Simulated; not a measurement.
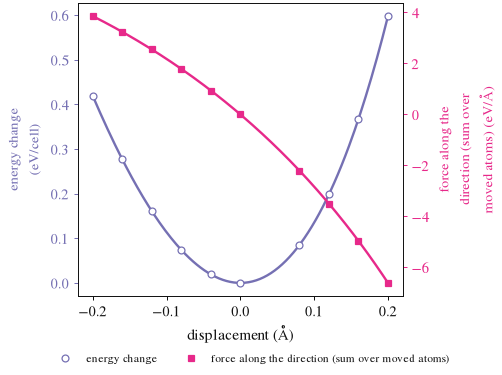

Plotted: energy change and force along the direction (sum over moved atoms) against displacement for SiC, space group F-43m (No. 216).

Structure:
```
CELL_PARAMETERS angstrom
4.37973 0.00000 0.00000
0.00000 -4.37973 0.00000
0.00000 0.00000 -4.37973
ATOMIC_POSITIONS crystal
Si 0.00000 0.00000 0.00000
Si 0.50000 0.50000 0.00000
Si 0.50000 0.00000 0.50000
Si 0.00000 0.50000 0.50000
C 0.75000 0.75000 0.75000
C 0.25000 0.25000 0.75000
C 0.25000 0.75000 0.25000
C 0.75000 0.25000 0.25000
```

Method: one atom of a crystal moved along a line, all else fixed, by plane-wave density functional theory with PAW datasets, free energies less that of the undisturbed cell; scalar-relativistic. Level: PBE, no spin polarisation.

```
       setting                                              value
   wave cutoff                                             420 eV
        k mesh                                              6×6×6
   occupations                                           Gaussian
smearing width                                            0.05 eV
       k shift                             (0, 0, 0) (mesh steps)
         start                                            relaxed
    moved atom                                                  1
     direction  (-0.5774, 0.5774, 0.5774) (Cartesian unit vector)
```

> Is the starting structure at a minimum along this coordinate?

Yes: the energy rises on both sides of the starting structure, which is therefore a minimum along this path.

> What does the force along the direction (sum over moved atoms) do across the range?

It falls from 3.9 eV/Å at displacement −0.20 Å to −6.6 eV/Å at 0.20 Å, and changes sign near 0.00 Å.

> What does the calculation give for the harmonic force constant k (E = k x²/2 near the start)?

24.7 eV/Å².

Cost: 10 of the runs behind this (PBE single point; inputs of 8 atoms) took 4.3 to 7.2 s of wall time each (median 5.3 s), on one thread of Arm Neoverse V2. Launch command: `dft run input.yaml --threads 1 --pin off --max-ram 2560MiB --backend cpu --events-out ev --progress --plain --runs-dir out`. The hosts were shared, and the program was a development build.
